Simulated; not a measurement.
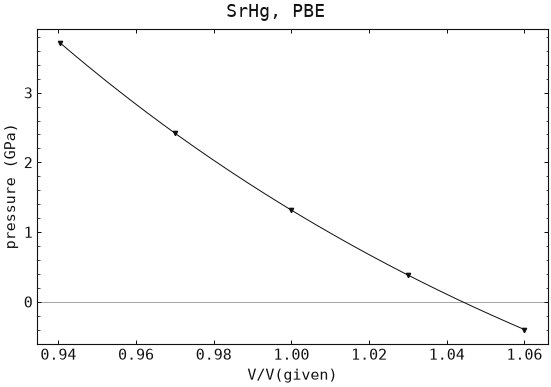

Pressure against V/V(given) for SrHg, space group Pm-3m (No. 221).

V(given) is 30.93 Å³/atom.

The pressure falls from 3.711 GPa at V/V(given) 0.941 to −0.399 GPa at 1.060, and changes sign near 1.045. The volume at zero pressure from a fit of the pressures is 32.3 Å³/atom. The bulk modulus from that fit is 27.1 GPa.

Method: periodic Kohn-Sham DFT of a crystal at fixed atoms, scaled to the stated factor times the given cell; pressure positive in compression. Level: PBE, no spin-orbit coupling.

```tsv
setting	value
method	frozen-core PAW
relativity	scalar
k mesh	8×8×8
occupations	Fermi–Dirac
smearing width	0.08 eV
wave cutoff	420 eV
PAW set	soft_2
```

Cell as given: a = 3.955 Å, b = 3.955 Å, c = 3.955 Å, α = 90.00°, β = 90.00°, γ = 90.00°; 2 atoms.

Caveats: no spin-orbit coupling on heavy atoms.

Input of one of the runs behind the figure:
```
crystal:
  lattice:
    - [3.955, 0.0, 0.0]
    - [0.0, 3.955, 0.0]
    - [0.0, 0.0, 3.955]
  atoms:
    - { symbol: Sr, position: [0.5, 0.5, 0.5] }
    - { symbol: Hg, position: [0.0, 0.0, 0.0] }
kpoints:
  mp_grid: { grid: [8, 8, 8] }
  band_path:
    path:
      - [0.0, 0.0, 0.0]
      - [0.0, 0.5, 0.0]
      - [0.5, 0.5, 0.0]
      - [0.0, 0.0, 0.0]
      - [0.5, 0.5, 0.5]
      - [0.0, 0.5, 0.0]
      - [0.5, 0.5, 0.5]
      - [0.5, 0.5, 0.0]
    npoints: 8
scf:
  occupations: { method: fermi_dirac, width: 0.08 }
hamiltonian:
  xc: pbe
  pseudopotentials: { kind: paw }
output:
  forces: true
  stress: true
  eigenvalues: true
  efg: { contact_densities: true }
  populations: true
  bader: true
  dos: { projected: true, de: 0.2, e_range: [-14, 8] }
```

Cost: 5 timed runs behind this (inputs of 2 atoms) took 3 to 10 s of wall time each (median 3 s), on one thread (processor not recorded). The program was a development build.
